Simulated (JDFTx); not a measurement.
## Single-point calculation, with input and output: BN

The run: single-point calculation of BN (P6₃/mmc, 4 atoms in the cell). Method and program: Kohn-Sham DFT of a periodic cell, TASK, SG15-PBE-1.2, no spin polarisation (JDFTx 1.7.0 (patched build)).

The structure derives from an entry of the Crystallography Open Database.

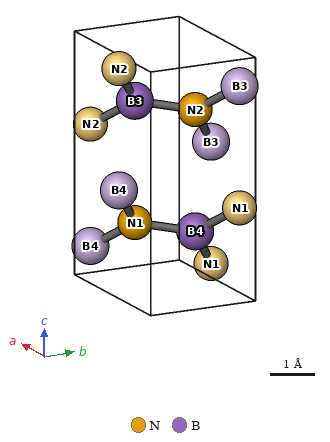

Figure 1. The structure as given in the input (ball-and-stick view of the cell of the calculation, seen at an oblique angle; neighbours outside the cell are drawn fainter; atoms are numbered from 1 in the order of the input).

### Input
```
lattice \
    4.7209893936    -2.3604946968     0.0000000000 \
    0.0000000000     4.0884967459     0.0000000000 \
    0.0000000000     0.0000000000    12.5396556452
coords-type Cartesian
ion N      2.3604946970     1.3628322485     3.1349139113 1
ion N     -0.0000000002     2.7256644974     9.4047417339 1
ion B      2.3604946970     1.3628322485     9.4047417339 1
ion B     -0.0000000002     2.7256644974     3.1349139113 1

ion-species pseudo/N.upf
ion-species pseudo/B.upf
elec-cutoff 40 320
elec-ex-corr mgga-x-task lda-c-pw
kpoint-folding 10 10 3
elec-smearing Fermi 0.0018374661
elec-n-bands 14
electronic-SCF nIterations 100 energyDiffThreshold 1e-09
electronic-minimize nIterations 30 energyDiffThreshold 1e-7
converge-empty-states yes
forces-output-coords Cartesian

dump-name run.$VAR
dump End Ecomponents EigStats BandEigs Kpoints Forces Stress ElecDensity KEdensity
```

Launched with:
```bash
jdftx -c 1 -i BN.in -o BN.out
```

### Output
```
*************** JDFTx 1.7.0 (patched build) ***************

Input parsed successfully to the following command list (including defaults):
[... the input with its defaults ...]

---------- Setting up symmetries ----------

Found 24 point-group symmetries of the bravais lattice
Found 24 space-group symmetries with basis
Applied RMS atom displacement 2.4037e-10 bohrs to make symmetries exact.

---------- Initializing the Grid ----------
R =
[      4.72099     -2.36049            0  ]
[            0       4.0885            0  ]
[            0            0      12.5397  ]
unit cell volume = 242.037
G =
[     1.3309   0.768398         -0  ]
[          0     1.5368          0  ]
[          0         -0   0.501065  ]
Minimum fftbox size, Smin = [  40  40  104  ]
Chosen fftbox size, S = [  40  40  108  ]

---------- Initializing tighter grid for wavefunction operations ----------
R =
[      4.72099     -2.36049            0  ]
[            0       4.0885            0  ]
[            0            0      12.5397  ]
unit cell volume = 242.037
G =
[     1.3309   0.768398         -0  ]
[          0     1.5368          0  ]
[          0         -0   0.501065  ]
Minimum fftbox size, Smin = [  28  28  72  ]
Chosen fftbox size, S = [  28  28  72  ]

---------- Exchange Correlation functional ----------
Initialized LibXC exchange functional 'TASK exchange of Aschebrock and Kuemmel'
Initialized LibXC correlation functional 'Perdew & Wang'

---------- Setting up pseudopotentials ----------
Width of ionic core gaussian charges (only for fluid interactions / plotting) set to 0

Reading pseudopotential file 'pseudo/N.upf':
  'N' pseudopotential, 'PBE' functional
  Generated using ONCVPSP code by D. R. Hamann
  5 valence electrons, 0 orbitals, 4 projectors, 602 radial grid points, with lMax = 1
  Core radius for overlap checks: 1.35 bohrs.

Reading pseudopotential file 'pseudo/B.upf':
  'B' pseudopotential, 'PBE' functional
  Generated using ONCVPSP code by D. R. Hamann
  3 valence electrons, 0 orbitals, 4 projectors, 602 radial grid points, with lMax = 1
  Core radius for overlap checks: 1.60 bohrs.

Initialized 2 species with 4 total atoms.

Folded 1 k-points by 10x10x3 to 300 k-points.

---------- Setting up k-points, bands, fillings ----------
Reduced to 28 k-points under symmetry.
Computing the number of bands and number of electrons
Calculating initial fillings.
nElectrons:  16.000000   nBands: 14   nStates: 28

----- Setting up reduced wavefunction bases (one per k-point) -----
average nbasis = 2924.417 , ideal nbasis = 2924.599

---------- Setting up ewald sum ----------
Optimum gaussian width for ewald sums = 1.973305 bohr.
Real space sum over 1183 unit cells with max indices [  6  6  3  ]
Reciprocal space sum over 2783 terms with max indices [  5  5  11  ]

---------- Allocating electronic variables ----------
Initializing wave functions:  (No orbitals for LCAO)  bandwidth-limited random numbers

Setting the auxilliary hamiltonian equal to the subspace hamiltonian.

-------- Electronic minimization -----------
Will mix electronic and kinetic density at each iteration.
	FillingsUpdate:  mu: +0.720398321  nElectrons: 16.000000
	FillingsUpdate:  mu: -0.084557521  nElectrons: 16.000000
SCF: Cycle:  0   F: -24.345772255579643   dF: -1.186e+01   |Residual|: 2.929e+00   |deigs|: 8.164e-01
	FillingsUpdate:  mu: -0.000000000  nElectrons: 16.000000
SCF: Cycle:  1   F: -24.459875879302292   dF: -1.141e-01   |Residual|: 4.145e+00   |deigs|: 1.744e-01
	FillingsUpdate:  mu: -0.070889778  nElectrons: 16.000000
SCF: Cycle:  2   F: -22.425193528871613   dF: +2.035e+00   |Residual|: 8.802e+00   |deigs|: 3.000e-01
	FillingsUpdate:  mu: +0.346066709  nElectrons: 16.000000
SCF: Cycle:  3   F: -24.418063624557536   dF: -1.993e+00   |Residual|: 2.838e+00   |deigs|: 9.363e-01
	FillingsUpdate:  mu: +0.259833719  nElectrons: 16.000000
SCF: Cycle:  4   F: -25.782102220815336   dF: -1.364e+00   |Residual|: 8.025e-01   |deigs|: 2.323e-01
	FillingsUpdate:  mu: +0.277765929  nElectrons: 16.000000
SCF: Cycle:  5   F: -25.814378207155567   dF: -3.228e-02   |Residual|: 5.190e-01   |deigs|: 7.441e-02
	FillingsUpdate:  mu: +0.100000000  nElectrons: 16.000000
SCF: Cycle:  6   F: -25.647618205191407   dF: +1.668e-01   |Residual|: 1.754e+00   |deigs|: 7.914e-02
	FillingsUpdate:  mu: +0.297627334  nElectrons: 16.000000
SCF: Cycle:  7   F: -25.783250582656002   dF: -1.356e-01   |Residual|: 7.472e-01   |deigs|: 5.801e-02
	FillingsUpdate:  mu: +0.300000000  nElectrons: 16.000000
SCF: Cycle:  8   F: -25.792485241928841   dF: -9.235e-03   |Residual|: 5.860e-01   |deigs|: 1.678e-02
	FillingsUpdate:  mu: +0.300000000  nElectrons: 16.000000
SCF: Cycle:  9   F: -25.822621328230735   dF: -3.014e-02   |Residual|: 1.036e-01   |deigs|: 3.774e-02
	FillingsUpdate:  mu: +0.300000000  nElectrons: 16.000000
SCF: Cycle: 10   F: -25.823124316298578   dF: -5.030e-04   |Residual|: 7.530e-02   |deigs|: 5.325e-03
	FillingsUpdate:  mu: +0.300000000  nElectrons: 16.000000
SCF: Cycle: 11   F: -25.823270217256795   dF: -1.459e-04   |Residual|: 6.330e-02   |deigs|: 2.868e-03
	FillingsUpdate:  mu: +0.300000000  nElectrons: 16.000000
SCF: Cycle: 12   F: -25.823288263019055   dF: -1.805e-05   |Residual|: 1.676e-02   |deigs|: 8.024e-04
	FillingsUpdate:  mu: +0.300000000  nElectrons: 16.000000
SCF: Cycle: 13   F: -25.823303017177672   dF: -1.475e-05   |Residual|: 4.833e-03   |deigs|: 1.249e-03
	FillingsUpdate:  mu: +0.300000000  nElectrons: 16.000000
SCF: Cycle: 14   F: -25.823309422730983   dF: -6.406e-06   |Residual|: 1.210e-03   |deigs|: 9.999e-04
	FillingsUpdate:  mu: +0.300000000  nElectrons: 16.000000
SCF: Cycle: 15   F: -25.823311132473510   dF: -1.710e-06   |Residual|: 1.111e-03   |deigs|: 4.538e-04
	FillingsUpdate:  mu: +0.300000000  nElectrons: 16.000000
SCF: Cycle: 16   F: -25.823311366682052   dF: -2.342e-07   |Residual|: 1.308e-04   |deigs|: 8.856e-05
	FillingsUpdate:  mu: +0.300000000  nElectrons: 16.000000
SCF: Cycle: 17   F: -25.823311439911787   dF: -7.323e-08   |Residual|: 2.264e-04   |deigs|: 3.617e-05
	FillingsUpdate:  mu: +0.300000000  nElectrons: 16.000000
SCF: Cycle: 18   F: -25.823311470189569   dF: -3.028e-08   |Residual|: 4.036e-05   |deigs|: 4.652e-05
	FillingsUpdate:  mu: +0.300000000  nElectrons: 16.000000
SCF: Cycle: 19   F: -25.823311476741925   dF: -6.552e-09   |Residual|: 4.183e-05   |deigs|: 2.552e-05
	FillingsUpdate:  mu: +0.300000000  nElectrons: 16.000000
SCF: Cycle: 20   F: -25.823311479752430   dF: -3.011e-09   |Residual|: 5.160e-05   |deigs|: 2.356e-05
	FillingsUpdate:  mu: +0.300000000  nElectrons: 16.000000
SCF: Cycle: 21   F: -25.823311480527568   dF: -7.751e-10   |Residual|: 4.295e-05   |deigs|: 2.101e-05
	FillingsUpdate:  mu: +0.300000000  nElectrons: 16.000000
SCF: Cycle: 22   F: -25.823311480938763   dF: -4.112e-10   |Residual|: 2.047e-05   |deigs|: 1.827e-05
SCF: Converged (|Delta E|<1.000000e-09 for 2 iters).

Setting wave functions to eigenvectors of Hamiltonian
Converging empty states (this may take a while):
EmptyStates: None of the convergence criteria satisfied.
|deigs|: 3.061e-04

# Stress tensor in Cartesian coordinates [Eh/a0^3]:
[ -7.44881e-05            0            0  ]
[            0 -7.44881e-05            0  ]
[            0            0 -0.000250024  ]

# Ionic positions in cartesian coordinates:
ion N   2.360494696800000   1.362832248633333   3.134913911299998 1
ion N   0.000000000000000   2.725664497266666   9.404741733899998 1
ion B   2.360494696800000   1.362832248633333   9.404741733899998 1
ion B   0.000000000000000   2.725664497266666   3.134913911299998 1

# Forces in Cartesian coordinates:
force N   0.000000000000000   0.000000000000000   0.000000000000000 1
force N  -0.000000000000000  -0.000000000000000   0.000000000000000 1
force B  -0.000000000000000  -0.000000000000000   0.000000000000000 1
force B   0.000000000000000   0.000000000000000   0.000000000000000 1

# Energy components:
   Eewald =      -18.3721330742730160
       EH =        8.3862435441447705
     Eloc =      -25.5271787284341123
      Enl =       -1.2667474204468561
      Exc =       -7.5153108689905315
       KE =       18.4718150670609802
-------------------------------------
     Etot =      -25.8233114809387629

IonicMinimize: Iter:   0  F: -25.823311480938763  |grad|_K:  2.096e-35
IonicMinimize: Converged (|grad|_K<1.000000e-04).

Dumping 'run.eigStats' ...
	eMin: -0.574673 at state 0 ( [ +0.000000 +0.000000 +0.000000 ] spin 0 )
	HOMO: +0.161353 at state 26 ( [ +0.300000 +0.300000 +0.000000 ] spin 0 )
	mu  : +0.300000
	LUMO: +0.377443 at state 10 ( [ +0.000000 +0.500000 +0.000000 ] spin 0 )
	eMax: +0.834744 at state 8 ( [ +0.000000 +0.400000 +0.000000 ] spin 0 )
	HOMO-LUMO gap: +0.216090
	Optical gap  : +0.232168 at state 24 ( [ +0.200000 +0.400000 +0.000000 ] spin 0 )
WARNING: the last solve of the electrons (or of bands or displaced states from it) ended unconverged.
Done!
```

### Results in brief

- outcome: converged
- space group (tolerance 0.01 Å): P6₃/mmc (194)
- electrons treated: 16
- free energy: −702.6881 eV
- gap on the k-point mesh: 5.88 eV
- pressure: 3.91 GPa
- largest force (length of the vector): under 0.001 eV/Å
- hardware: 1 thread of Arm Neoverse V2, 24 GiB of memory available, shared host
- wall time: 3.2 min
- peak memory: 0.14 GiB

### Notes

Notes on the run: WARNING: the last solve of the electrons (or of bands or displaced states from it) ended unconverged. Points of doubt noted for this run: metagga forces on grid.
